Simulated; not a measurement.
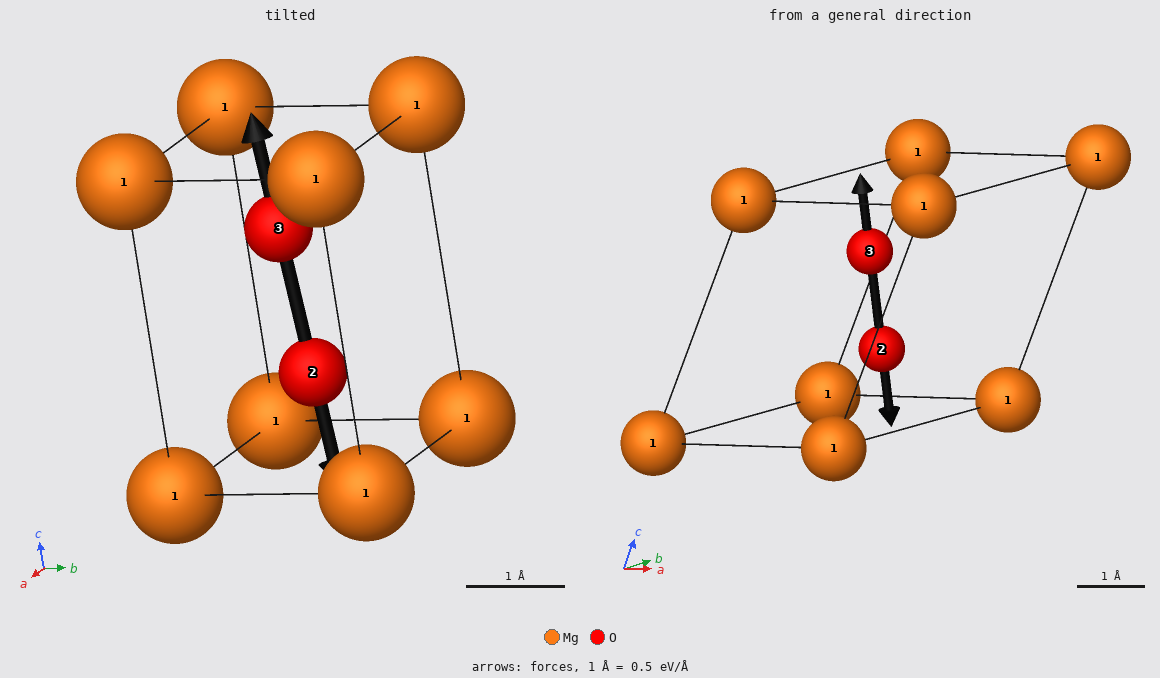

Drawn in the spheres-only manner and seen slightly off an axis and from a general direction. The edges of the cell (the run's own, in a reduced setting) are marked. The arrows are the computed forces on the atoms.

System: MgO$_{2}$. Setup: DFT r2SCAN, scalar-relativistic, plane waves, PAW; wavefunction cutoff 500 eV, k-points about 0.20 Å⁻¹ apart, Gaussian smearing of 0.05 eV, no spin polarisation.

Would an optimiser stop at this geometry?

No. The atoms still feel forces of up to about 1.2 eV/Å, far above a usual threshold of 0.01 to 0.03 eV/Å.

Find the atom with the largest force.

O2 and O3, about 1.2 eV/Å.

The starting point was a structure listed in the Materials Project. The cell was then strained or its atoms displaced on purpose. A calculation with the program used it as input.

Run time: the r2SCAN single point behind this (3 atoms in its input) needed 5.6 s (wall time) on one thread of Intel Xeon 6975P-C (Granite Rapids), with a peak memory of 0.5 GiB. The host was shared, and the program was a development build.
